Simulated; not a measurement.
System: Ru, space group P6_3/mmc (No. 194).

Starting cell:
```
Ru
1.0
     2.70580    0.00000    0.00000
    -1.35290    2.34329    0.00000
     0.00000    0.00000    4.28190
Ru
2
Direct
  0.33333 0.66667 0.25000
  0.66667 0.33333 0.75000
```

How it was computed, with an electronic-structure code: volume and cell lengths of one structure relaxed by several density functionals; plane waves with PAW datasets, Γ-centred k mesh. All runs: no spin polarisation.

| setting | value |
| --- | --- |
| occupations | Gaussian |
| smearing width | 0.1 eV |

The space group named is that of the starting cell.

Describe the result: the volume by functional. The cases: PBEsol; PBE; PBE+D3(BJ).

PBEsol gives 13.318 Å³/atom, PBE+D3(BJ) 13.441 Å³/atom and PBE 13.765 Å³/atom.

| functional | volume (Å³/atom) |
| --- | --- |
| PBEsol | 13.318 |
| PBE | 13.765 |
| PBE+D3(BJ) | 13.441 |

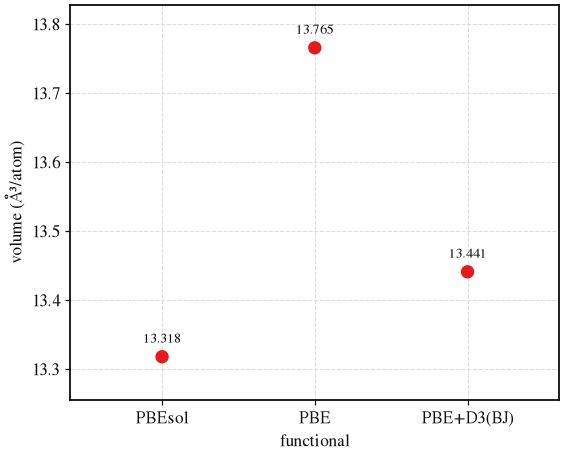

Run times: 3 of the runs behind this (inputs of 2 atoms) took 4.9 to 62 s of wall time each, on 1 to 4 threads of AMD EPYC 7R43 (Zen 3) or Intel Xeon Platinum 8488C (Sapphire Rapids). The hosts were shared with other jobs. The program was a development build.
